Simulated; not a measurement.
Input file:

```
crystal:
  lattice:
    - [6.4304, 0.0, 0.0]
    - [-3.2152, 5.5688897565, 0.0]
    - [0.0, 0.0, 6.8466]
  atoms:
    - { symbol: B, position: [0.3333333333, 0.6666666667, 0.25] }
    - { symbol: B, position: [0.6666666667, 0.3333333333, 0.75] }
    - { symbol: Br, position: [0.04715, 0.36314, 0.25] }
    - { symbol: Br, position: [0.68401, 0.04715, 0.75] }
    - { symbol: Br, position: [0.63686, 0.68401, 0.25] }
    - { symbol: Br, position: [0.95285, 0.63686, 0.75] }
    - { symbol: Br, position: [0.31599, 0.95285, 0.25] }
    - { symbol: Br, position: [0.36314, 0.31599, 0.75] }
basis:
  ecutwfc: 420
  fft_grid_basis: typed
kpoints:
  mp_grid: { grid: [6, 6, 4] }
hamiltonian:
  xc: pbe
scf:
  occupations: { method: gaussian, width: 0.05 }
  n_extra_bands: 8
output:
  forces: true
  stress: false
  eigenvalues: true
  bader: false
  write_density: false
  volumetric_format: npy
  band_densities:
    - { e_range: [-2.4, -1.79] }
    - { e_range: [1.79, 2.4] }
    - { e_range: [-5.74, -4.41] }
    - { e_range: [-4.41, -3.11] }
    - { e_range: [1.77, 2.23] }
    - { e_range: [-5.75, -1.77] }
    - { e_range: [-7.98, -7.65] }
  dos:
    e_range: [-30, 8]
    de: 0.02
    method: { smearing: { sigma: 0.03, scheme: gaussian } }
    projected: { site_lists: { B: [B], Br: [Br] } }
checkpoint:
  read: start.run
  write: ck
  compress: false
  write_wavefunctions: false
  write_every: 100000
```

Run with:

```sh
dft run input.yaml --threads 2 --pin off --max-ram 4096MiB --backend cpu --events-out ev --progress --plain --runs-dir out
```

The picture shows the conventional cell (a = 6.43 Å, b = 6.43 Å, c = 6.85 Å, α = 90.00°, β = 90.00°, γ = 120.00°).

Space group P6_3/m.

Theory: DFT PBE, scalar-relativistic, plane waves, PAW.

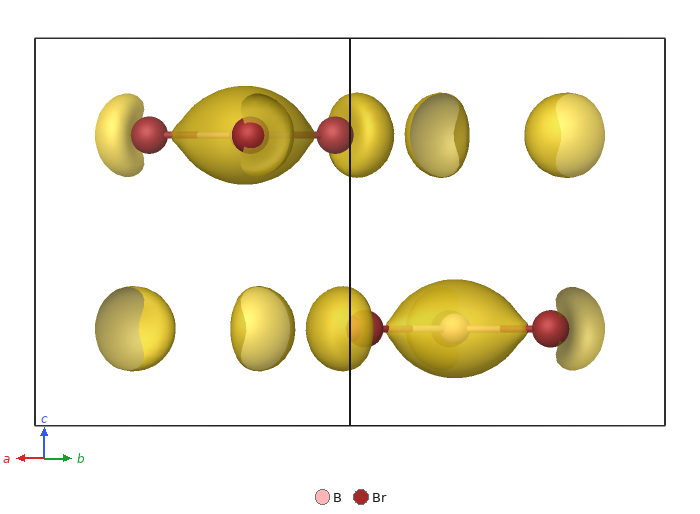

BBr₃. Density of the Kohn–Sham states from −6.18 to −5.85 eV about the valence-band maximum (a separate group of bands), scaled to one electron a cell: yellow surface at 0.02 1/Å³, in the conventional cell seen along [110].

Core electrons are frozen (PAW), so the fields are smoothed inside the atomic spheres.

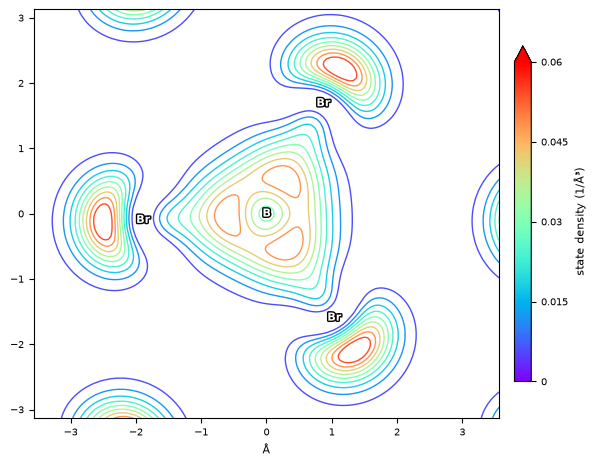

Second picture: a map on the (001) plane of the conventional cell.

**Which atoms and orbitals make up these states?**

Projected on a minimal set of atomic orbitals (Löwdin), they are Br 4p (60 %), B 2s (25 %) and Br 4s (20 %).
In space (atomic cells sized by Bader volumes) the density divides as Br about 85 % and B about 15 %.
The group holds 4 electrons when full, in the cell of the calculation (8 atoms).

Timing: of two timed runs behind this (inputs of 8 atoms), the shorter took 6 s of wall time and the longer 52 s, on 2 threads of Intel Xeon Platinum 8375C (Ice Lake). The hosts were shared, so the times are rough. The program was a development build.
